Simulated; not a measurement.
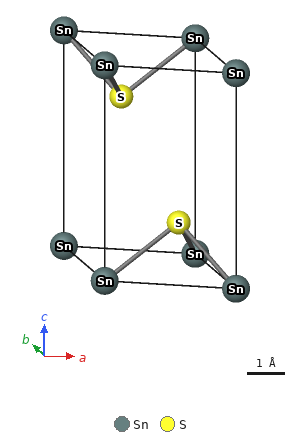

Phonons of solid SnS$_{2}$ relaxed at 1 GPa, space group P-3m1 (No. 164), at the zone centre. A ball-and-stick model of the cell of the calculation, seen slightly off an axis.

Level of theory: DFT PBE, scalar-relativistic, plane waves, PAW.

Input
```yaml
crystal:
  lattice:
    - [3.687059649, 0.0, 0.0]
    - [-1.8435298245, 3.1930873213, 0.0]
    - [0.0, 0.0, 6.1410338431]
  atoms:
    - { symbol: Sn, position: [0.0, 0.0, 0.0] }
    - { symbol: S, position: [0.6666666667, 0.3333333333, 0.240773111] }
    - { symbol: S, position: [0.3333333333, 0.6666666667, 0.759226889] }
basis:
  ecutwfc: 420
kpoints:
  mp_grid: { grid: [12, 12, 6] }
hamiltonian:
  xc: pbe
scf:
  occupations: { method: fixed }
output:
  eigenvalues: true
phonons:
  method: dfpt
  dielectric: true
  rigid_motions: translations
  eigenvectors: true
```

Command:
```bash
dft run input.yaml --threads 1 --pin off --max-ram 3072MiB --backend cpu --events-out ev --progress --plain --runs-dir out
```

Frequencies are those without the non-analytic (LO–TO) term.

Which optical modes does it have, at what frequencies, and is it stable there?

The calculation's cell holds 3 atoms, so there are 6 optical modes, in 4 levels. The optical modes span E_g + E_u + A₁g + A₂u. No level is unstable.

```csv
level,symmetry,frequency (cm⁻¹),activity
1,E_g,196,Raman-active
2,E_u,197,infrared-active
3,A₁g,300,Raman-active
4,A₂u,333,infrared-active
```

The modes drawn as arrows (one member of each degenerate set):

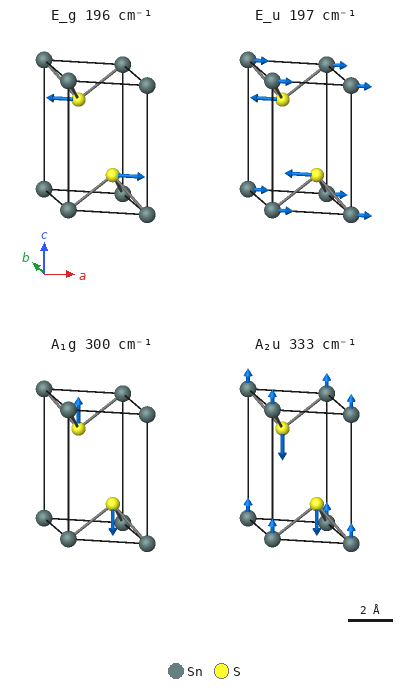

Run time: the PBE phonon run behind this took 7.6 min of wall time on one thread of Arm Neoverse V1, with a peak memory of 1.4 GiB. The host was shared with other jobs. The program was a development build.
